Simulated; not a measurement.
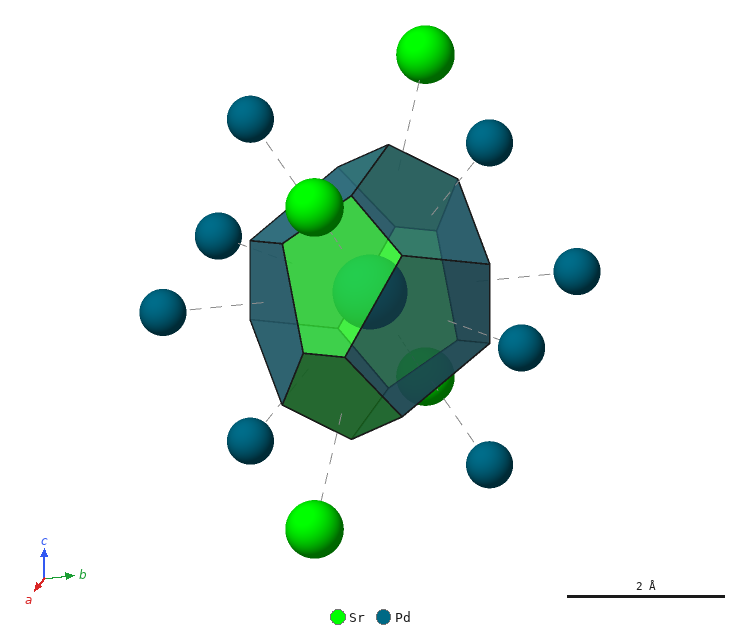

Voronoi–Dirichlet polyhedron, computed geometrically; every face belongs to one neighbour and no atomic radii are used. Central atom: Pd2 (3g) in SrPd₅; faces take the colour of the neighbour behind them. Origin: the end point of a relaxation at fixed volume with the program, DFT r2SCAN, scalar-relativistic, plane waves, PAW.

SrPd5, space group P6/mmm (No. 191), a = 5.473 Å, b = 5.473 Å, c = 4.421 Å, α = 90.00°, β = 90.00°, γ = 120.00°

| site | Wyckoff | x | y | z |
| --- | --- | --- | --- | --- |
| Sr | 1a | 0.0000 | 0.0000 | 0.0000 |
| Pd1 | 2c | 0.3333 | 0.6667 | 0.0000 |
| Pd2 | 3g | 0.5000 | 0.0000 | 0.5000 |

How many faces does the cell have, and of which kinds?

Answer. 12 faces, index ⟨0,0,12,0⟩: a pentagonal dodecahedron: the site is icosahedrally coordinated (Frank–Kasper Z12).

Which neighbours share a face with the central atom?

Answer. 8 Pd (82 % of the solid angle) and 4 Sr (18 % of the solid angle).

Cost: the r2SCAN fixed-volume relaxation behind this (6 atoms in its input) took 2.9 min of wall time on one thread of Arm Neoverse V2. The host was shared with other jobs. The program was a development build.
